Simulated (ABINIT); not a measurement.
# Run report: TlCl, band-structure run (part 1 of 4)

The run: band-structure run of TlCl (Pm-3m, 2 atoms in the cell). Method and program: Kohn-Sham DFT of a periodic cell, TB-mBJ, HGH LDA, no spin polarisation (ABINIT 10.8.3).

The structure derives from an entry of the Crystallography Open Database.

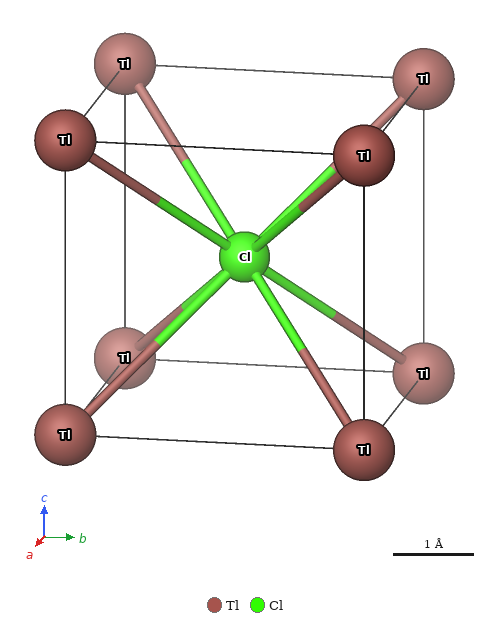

**Figure 1.** The input geometry (ball-and-stick view of the cell of the calculation, seen slightly off an axis). An atom can appear more than once, as a periodic image. Near neighbours in the periodic cell (some may lie outside the picture): Tl has 8 Cl at 3.32 Å; Cl has 8 Tl at 3.32 Å.

Results in brief:

- outcome: converged
- space group (tolerance 0.01 Å): Pm-3m (221)
- electrons treated: 10
- Fermi energy: 2.310 eV
- gap on the k-point mesh: 3.14 eV
- gap on the band path: 2.76 eV
- hardware: 4 threads of Arm Neoverse V2, 24 GiB of memory available, shared host
- wall time: 76 s (CPU time 5.1 min)
- peak memory: 0.48 GiB

Remarks:

Further notes kept with the run: usekden=1 mkcore_alt not yet in production. You have been warned! May not work with PAW or NC. Spin–orbit coupling is left out, which matters for Tl.

Input:
```
# Datasets: ground state, then fixed potential
ndtset 2

# Pseudopotentials
pp_dirpath "./"
pseudos "Tl.hgh, Cl.hgh"

# Structure
acell 7.2452099618 7.2452099618 7.2452099618
rprim
     1.0000000000     0.0000000000     0.0000000000
     0.0000000000     1.0000000000     0.0000000000
     0.0000000000     0.0000000000     1.0000000000
ntypat 2
znucl 81 17
natom 2
typat 1 2
xred
     0.0000000000     0.0000000000     0.0000000000
     0.5000000000     0.5000000000     0.5000000000

# Plane-wave basis
ecut 46.0

# Exchange and correlation
ixc -208012
usekden 1

# Bands and occupations
occopt 3
tsmear 0.05 eV

# SCF cycle
nstep 100
diemix 0.3
optforces 0
optstress 0

# Output
iomode 3
prtwf 0
prteig 0
prtebands 0
enunit 1
prtden1 1
prtkden1 1
prtvha1 1
prtvclmb1 1
prtpot1 1
prtelf1 1

# Dataset 1
kptopt1 1
ngkpt1 7 7 7
nshiftk1 1
shiftk1 0.0 0.0 0.0
nband1 9
tolvrs1 1.0e-9

# Dataset 2: bands along G-X-M-G-R-X
iscf2 -2
getden2 1
getkden2 1
nband2 15
nbdbuf2 4
tolwfr2 1.0e-11
kptopt2 -5
ndivsm2 8
prteig2 1
kptbounds2
     0.0000000000     0.0000000000     0.0000000000
     0.0000000000     0.5000000000     0.0000000000
     0.5000000000     0.5000000000     0.0000000000
     0.0000000000     0.0000000000     0.0000000000
     0.5000000000     0.5000000000     0.5000000000
     0.0000000000     0.5000000000     0.0000000000
```

Launched with:
```bash
mpirun --bind-to none -np 4 abinit run.abi > log 2>&1
```

What the program printed:
```
.Version 10.8.3 of ABINIT
 DATASET    1 : space group Pm -3 m (#221); Bravais cP (primitive cubic)
================================================================================
 Values of the parameters that define the memory need for DATASET  1.
     intxc =       0    ionmov =       0      iscf =       7    lmnmax =       6
     lnmax =       6     mgfft =      48  mpssoang =       3    mqgrid =    3001
     natom =       2  nloc_mem =       1    nspden =       1   nspinor =       1
    nsppol =       1      nsym =      48    n1xccc =       0    ntypat =       2
    occopt =       3   xclevel =       2
       mpw =        5692          nfft =      110592          nkpt =          20
================================================================================
================================================================================

 DATASET    2 : space group Pm -3 m (#221); Bravais cP (primitive cubic)
================================================================================
 Values of the parameters that define the memory need for DATASET  2.
     intxc =       0    ionmov =       0      iscf =      -2    lmnmax =       6
     lnmax =       6     mgfft =      48  mpssoang =       3    mqgrid =    3001
     natom =       2  nloc_mem =       1    nspden =       1   nspinor =       1
    nsppol =       1      nsym =      48    n1xccc =       0    ntypat =       2
    occopt =       3   xclevel =       2
       mpw =        5701          nfft =      110592          nkpt =          53
================================================================================
================================================================================

--------------------------------------------------------------------------------
------------- Echo of variables that govern the present computation ------------
--------------------------------------------------------------------------------
 -outvars: echo values of preprocessed input variables --------
            acell      7.2452099618E+00  7.2452099618E+00  7.2452099618E+00 Bohr
              amu      2.04383300E+02  3.54527000E+01
           diemix      3.00000000E-01
             ecut      4.60000000E+01 Hartree
           enunit           1
           getden1          0
           getden2          1
          getkden1          0
          getkden2          1
             iscf1          7
             iscf2         -2
                       outvar_i_n : Printing only first  50 k-points.
              ixc     -208012
           jdtset        1    2
                       outvar_i_n : Printing only first  50 k-points.
           kptopt1          1
           kptopt2         -5
         kptrlatt        7    0    0      0    7    0      0    0    7
          kptrlen1     5.07164697E+01
          kptrlen2     3.00000000E+01
            natom           2
            nband1          9
            nband2         15
           nbdbuf1          0
           nbdbuf2          4
           ndtset           2
           ndivsm1          0
           ndivsm2          8
            ngfft          48      48      48
             nkpt1         20
             nkpt2         53
            nstep         100
             nsym          48
           ntypat           2
           occopt           3
        optforces           0
        optstress           0
        prtebands           0
           prteig1          0
           prteig2          1
           prtelf1          1
           prtelf2          0
          prtkden           1
           prtpot1          1
           prtpot2          0
         prtvclmb1          1
         prtvclmb2          0
           prtvha1          1
           prtvha2          0
            prtwf           0
           shiftk1     0.00000000E+00  0.00000000E+00  0.00000000E+00
           shiftk2     5.00000000E-01  5.00000000E-01  5.00000000E-01
          spgroup         221
           tolvrs1     1.00000000E-09
           tolvrs2     0.00000000E+00
           tolwfr1     0.00000000E+00
           tolwfr2     1.00000000E-11
           tsmear      1.83746611E-03 Hartree
            typat      1  2
          usekden           1
                       outvars : Printing only first  50 k-points.
           xangst      0.0000000000E+00  0.0000000000E+00  0.0000000000E+00
                       1.9169999987E+00  1.9169999987E+00  1.9169999987E+00
            xcart      0.0000000000E+00  0.0000000000E+00  0.0000000000E+00
                       3.6226049809E+00  3.6226049809E+00  3.6226049809E+00
             xred      0.0000000000E+00  0.0000000000E+00  0.0000000000E+00
                       5.0000000000E-01  5.0000000000E-01  5.0000000000E-01
            znucl       81.00000   17.00000

================================================================================

 chkinp: Checking input parameters for consistency, jdtset=   1.

 chkinp: Checking input parameters for consistency, jdtset=   2.

================================================================================
== DATASET  1 ==================================================================

--- !DatasetInfo
iteration_state: {dtset: 1, }
dimensions: {natom: 2, nkpt: 20, mband: 9, nsppol: 1, nspinor: 1, nspden: 1, mpw: 5692, }
cutoff_energies: {ecut:  46.0, pawecutdg:  -1.0, }
electrons: {nelect:   1.00000000E+01, charge:   0.00000000E+00, occopt:   3.00000000E+00, tsmear:   1.83746611E-03, }
meta: {optdriver: 0, ionmov: 0, optcell: 0, iscf: 7, paral_kgb: 0, }
...

 Real(R)+Recip(G) space primitive vectors, cartesian coordinates (Bohr,Bohr^-1):
 R(1)=  7.2452100  0.0000000  0.0000000  G(1)=  0.1380222  0.0000000  0.0000000
 R(2)=  0.0000000  7.2452100  0.0000000  G(2)=  0.0000000  0.1380222  0.0000000
 R(3)=  0.0000000  0.0000000  7.2452100  G(3)=  0.0000000  0.0000000  0.1380222
 Unit cell volume ucvol=  3.8032329E+02 bohr^3
 Angles (23,13,12)=  9.00000000E+01  9.00000000E+01  9.00000000E+01 degrees

 getcut: wavevector=  0.0000  0.0000  0.0000  ngfft=  48  48  48
         ecut(hartree)=     46.000   => boxcut(ratio)=   2.16993

--- Pseudopotential description ------------------------------------------------
- pspini: atom type   1  psp file is ./Tl.hgh
    3    1    2    0      2001   0.00000      pspcod,pspxc,lmax,lloc,mmax,r2well

 pspatm : COMMENT -
  the projectors are not normalized,
  so that the KB energies are not consistent with
  definition in PRB44, 8503 (1991).
  However, this does not influence the results obtained hereafter.

- pspini: atom type   2  psp file is ./Cl.hgh
    3    1    1    0      2001   0.00000      pspcod,pspxc,lmax,lloc,mmax,r2well

 pspatm : COMMENT -
  the projectors are not normalized,
  so that the KB energies are not consistent with
  definition in PRB44, 8503 (1991).
  However, this does not influence the results obtained hereafter.

   2.55632958E+01                                ecore*ucvol(ha*bohr**3)
--------------------------------------------------------------------------------

================================================================================

--- !BeginCycle
iteration_state: {dtset: 1, }
solver: {iscf: 7, nstep: 100, nline: 4, wfoptalg: 0, }
tolerances: {tolvrs: 1.00E-09, }
...

     iter   Etot(hartree)      deltaE(h)  residm     vres2
 ETOT  1  -13.825461793609    -1.383E+01 4.107E-02 1.943E+03
 ETOT  2  -13.958113246734    -1.327E-01 1.329E-04 1.413E+03
 ETOT  3  -13.977298892113    -1.919E-02 1.508E-04 1.070E+03
 ETOT  4  -14.137456545634    -1.602E-01 2.499E-03 1.095E+02
 ETOT  5  -14.130208833859     7.248E-03 1.670E-04 5.100E+01
 ETOT  6  -14.125139270364     5.070E-03 3.513E-05 1.217E+01
 ETOT  7  -14.127085106463    -1.946E-03 1.496E-05 2.471E+00
 ETOT  8  -14.126404752657     6.804E-04 2.040E-06 8.529E-02
 ETOT  9  -14.126738515820    -3.338E-04 1.490E-06 1.791E-01
 ETOT 10  -14.126178420524     5.601E-04 1.981E-07 7.275E-02
 ETOT 11  -14.126207265764    -2.885E-05 1.247E-07 1.137E-02
 ETOT 12  -14.126121695594     8.557E-05 6.243E-06 9.097E-05
 ETOT 13  -14.126133298346    -1.160E-05 2.153E-06 2.178E-06
 ETOT 14  -14.126134954915    -1.657E-06 2.955E-09 7.602E-07
 ETOT 15  -14.126137462434    -2.508E-06 2.432E-09 1.619E-07
 ETOT 16  -14.126139114727    -1.652E-06 7.357E-10 3.567E-08
 ETOT 17  -14.126139513324    -3.986E-07 5.873E-10 6.714E-09
 ETOT 18  -14.126139542271    -2.895E-08 1.795E-10 3.159E-10

 At SCF step   18       vres2   =  3.16E-10 < tolvrs=  1.00E-09 =>converged.

Result for kinetic energy density :

--------------------------------------------------------------------------------
 Total kinetic energy density [Ha/Bohr^3]
)     Maximum=    5.6009E-01  at reduced coord.    0.5208    0.5208    0.5625
)     Minimum=    1.0169E-05  at reduced coord.    0.0000    0.0000    0.0000
   Integrated=    6.4476E+00
--------------------------------------------------------------------------------

 Compute gradient of the electron density
 Electron Localization Function (ELF) [min:0;max:1]
)     Maximum=    9.8833E-01  at reduced coord.    0.0000    0.8125    0.9375
)     Minimum=    0.0000E+00  at reduced coord.    0.5000    0.5000    0.5000
   Integrated=    1.4998E+02

--------------------------------------------------------------------------------
 End of ELF section

--- !ResultsGS
iteration_state: {dtset: 1, }
comment   : Summary of ground state results
lattice_vectors:
- [  7.2452100,   0.0000000,   0.0000000, ]
- [  0.0000000,   7.2452100,   0.0000000, ]
- [  0.0000000,   0.0000000,   7.2452100, ]
lattice_lengths: [   7.24521,    7.24521,    7.24521, ]
lattice_angles: [ 90.000,  90.000,  90.000, ] # degrees, (23, 13, 12)
lattice_volume:   3.8032329E+02
convergence: {deltae: -2.895E-08, res2:  3.159E-10, residm:  1.795E-10, diffor:  0.000E+00, }
etotal    :  -1.41261395E+01
entropy   :   0.00000000E+00
fermie    :   8.48743205E-02
cartesian_stress_tensor: null
pressure_GPa: null
xred      :
- [  0.0000E+00,   0.0000E+00,   0.0000E+00, Tl]
- [  5.0000E-01,   5.0000E-01,   5.0000E-01, Cl]
cartesian_forces: null
force_length_stats: {min: null, max: null, mean: null, }
...

 Integrated electronic density in atomic spheres:
 ------------------------------------------------
 Atom  Sphere_radius  Integrated_density
    1        2.00000          0.76866244
    2        2.00000          5.10714753
================================================================================

 ----iterations are completed or convergence reached----

 Mean square residual over all n,k,spin=   10.844E-13; max=  17.952E-11
 reduced coordinates (array xred) for    2 atoms
       0.000000000000      0.000000000000      0.000000000000
       0.500000000000      0.500000000000      0.500000000000
 rms dE/dt=  0.0000E+00; max dE/dt=  0.0000E+00; dE/dt below (all hartree)
    1       0.000000000000      0.000000000000      0.000000000000
    2       0.000000000000      0.000000000000      0.000000000000

 cartesian coordinates (angstrom) at end:
    1      0.00000000000000     0.00000000000000     0.00000000000000
    2      1.91699999869546     1.91699999869546     1.91699999869546
 length scales=  7.245209961800  7.245209961800  7.245209961800 bohr
              =  3.833999997391  3.833999997391  3.833999997391 angstroms
 Fermi (or HOMO) energy (eV) =   2.30955   Average Vxc (eV)=  -7.90373
 Eigenvalues (   eV  ) for nkpt=  20  k points:
 kpt#   1, nband=  9, wtk=  0.00292, kpt=  0.0000  0.0000  0.0000 (reduced coord)
 -12.69138   -3.30098   -0.54303   -0.54303   -0.54303    9.16645    9.16645    9.16645
   9.33659
 prteigrs : prtvol=0 or 1, do not print more k-points.

--- !EnergyTerms
iteration_state     : {dtset: 1, }
comment             : Components of total free energy in Hartree
kinetic             :  6.44756934948057E+00
hartree             :  3.69418493583577E+00
xc                  : -4.95346301582745E-01
Ewald energy        : -1.36810779533155E+01
psp_core            :  6.72146463564053E-02
local_psp           : -1.33336036970013E+01
non_local_psp       :  3.17491947795569E+00
internal            : -1.41261395422711E+01
'-kT*entropy'       :  7.83294257490862E-16
total_energy        : -1.41261395422711E+01
total_energy_eV     : -3.84391839249363E+02
band_energy         : -1.27826390759586E+00
...

================================================================================
== DATASET  2 ==================================================================

--- !DatasetInfo
iteration_state: {dtset: 2, }
dimensions: {natom: 2, nkpt: 53, mband: 15, nsppol: 1, nspinor: 1, nspden: 1, mpw: 5701, }
cutoff_energies: {ecut:  46.0, pawecutdg:  -1.0, }
electrons: {nelect:   1.00000000E+01, charge:   0.00000000E+00, occopt:   3.00000000E+00, tsmear:   1.83746611E-03, }
meta: {optdriver: 0, ionmov: 0, optcell: 0, iscf: -2, paral_kgb: 0, }
...

 mkfilename : getden/=0, take file _DEN from output of DATASET   1.

 mkfilename : getkden/=0, take file _KDEN from output of DATASET   1.

 Real(R)+Recip(G) space primitive vectors, cartesian coordinates (Bohr,Bohr^-1):
 R(1)=  7.2452100  0.0000000  0.0000000  G(1)=  0.1380222  0.0000000  0.0000000
 R(2)=  0.0000000  7.2452100  0.0000000  G(2)=  0.0000000  0.1380222  0.0000000
 R(3)=  0.0000000  0.0000000  7.2452100  G(3)=  0.0000000  0.0000000  0.1380222
 Unit cell volume ucvol=  3.8032329E+02 bohr^3
 Angles (23,13,12)=  9.00000000E+01  9.00000000E+01  9.00000000E+01 degrees

 getcut: wavevector=  0.0000  0.0000  0.0000  ngfft=  48  48  48
         ecut(hartree)=     46.000   => boxcut(ratio)=   2.16993
--------------------------------------------------------------------------------
```
